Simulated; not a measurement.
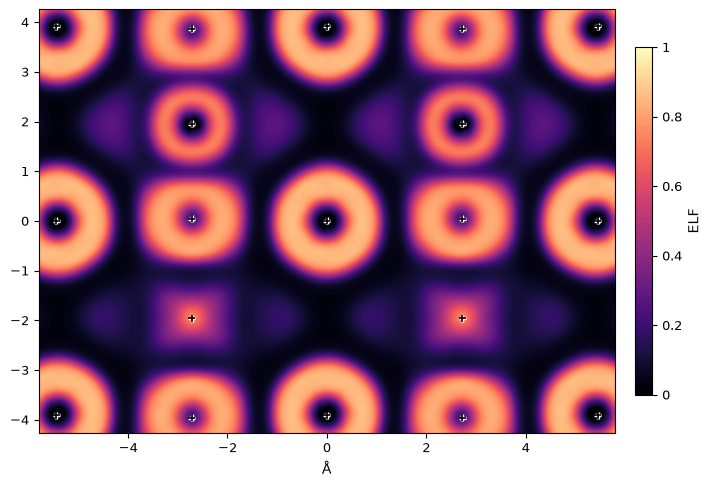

The ELF on a plane through atoms (crosses mark nuclei in the plane).

Method: DFT PBEsol, scalar-relativistic, plane waves, PAW.

Candidates:
A. Sr$_{2}$NiWO$_{6}$, a = 5.45 Å, b = 5.45 Å, c = 7.83 Å, α = 90.00°, β = 90.00°, γ = 90.00°. Space group I4/m; changed on purpose from its base cell (volume × 0.97, shape and atoms relaxed); computed pressure about 5 GPa in this cell; spin-polarised.
B. SnO, a = 3.81 Å, b = 3.81 Å, c = 9.50 Å, α = 90.00°, β = 90.00°, γ = 90.00°. Space group P4/nmm; a structure from a database of computed crystals, not necessarily the ambient phase.
C. FeGe, a = 4.90 Å, b = 4.90 Å, c = 3.98 Å, α = 90.00°, β = 90.00°, γ = 120.00°. Space group P6/mmm; a structure from a database of computed crystals, not necessarily the ambient phase; spin-polarised.

**Which candidate gave the map?**

Candidate A: Sr$_{2}$NiWO$_{6}$ on the (100) plane of the conventional cell, which holds Sr, Ni, W and O. W–O (1.91 Å): the ELF peaks at about 0.80 in the valence shell of O, 0.6 Å from its nucleus, and drops to about 0.25 between the two atoms. Ni–O (2.00 Å): the ELF peaks at about 0.85 in the valence shell of O, 0.6 Å from its nucleus, and is about 0.15 at the midpoint: no shared electron pair shows on this line.

Time and hardware: 3 timed runs behind this (inputs of 6 to 10 atoms) took 70 s to 2.2 min of wall time each, on 2 threads of various Intel Xeon processors. Among them: PBEsol cell relaxation (8 atoms), 81 s; PBEsol fixed-volume relaxation (10 atoms), 2.2 min. This isn't a like-for-like benchmark. The hosts were shared, so the times are rough. The program was a development build.
